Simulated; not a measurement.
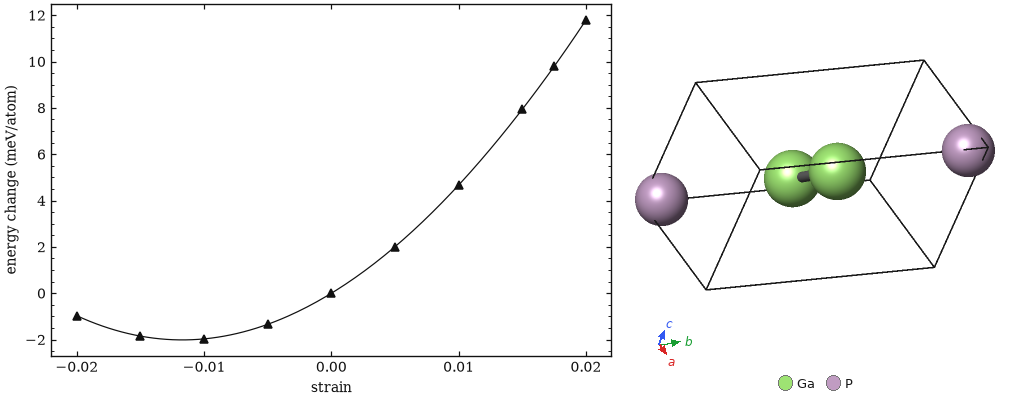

**Figure.** Energy change against strain for GaP, space group R-3m (No. 166). The cell is drawn beside the plot.

The energy falls towards negative values, so the start isn't a stationary minimum along this path. The energy change is −0.97 meV/atom at strain −0.0200 and 11.79 meV/atom at 0.0200; the lowest computed point is at strain −0.0100 (−1.97 meV/atom), and no other minimum shows. The slope of stress against strain at the start, which at zero pressure is the clamped-ion constant C33, is 206 GPa. The tensile stress at start is 2.56 GPa.

Method: homogeneous strain of a crystal along one Voigt pattern with engineering shear, fractional coordinates fixed, by plane-wave density functional theory with PAW datasets, free energies less that of the undisturbed cell; scalar-relativistic. Level: PBEsol, no spin polarisation.

wave cutoff 420 eV; k mesh 12×12×12; occupations cold smearing; smearing width 0.1 eV; k shift (0, 0, 0) (mesh steps); start as given; strain pattern (0, 0, 1, 0, 0, 0) (xx yy zz yz xz xy with engineering shear).

The given structure:
```yaml
crystal:
  lattice:
    - [1.94302, 1.12180, 6.43081]
    - [-1.94302, 1.12180, 6.43081]
    - [0.00000, -2.24360, 6.43081]
  atoms:
    - { symbol: Ga, position: [0.43537, 0.43537, 0.43537] }
    - { symbol: Ga, position: [0.56463, 0.56463, 0.56463] }
    - { symbol: P, position: [0.05739, 0.05739, 0.05739] }
    - { symbol: P, position: [0.94261, 0.94261, 0.94261] }
```

Note: reference crystal is not relaxed.

Time and hardware: 10 of the runs behind this (PBEsol single point; inputs of 4 atoms) took 35 to 36 s of wall time each (median 35 s), on one thread of Arm Neoverse N1. Launch command: `dft run input.yaml --threads 1 --pin off --max-ram 2560MiB --backend cpu --events-out ev --progress --plain --runs-dir out`. The hosts were shared with other jobs. The program was a development build.
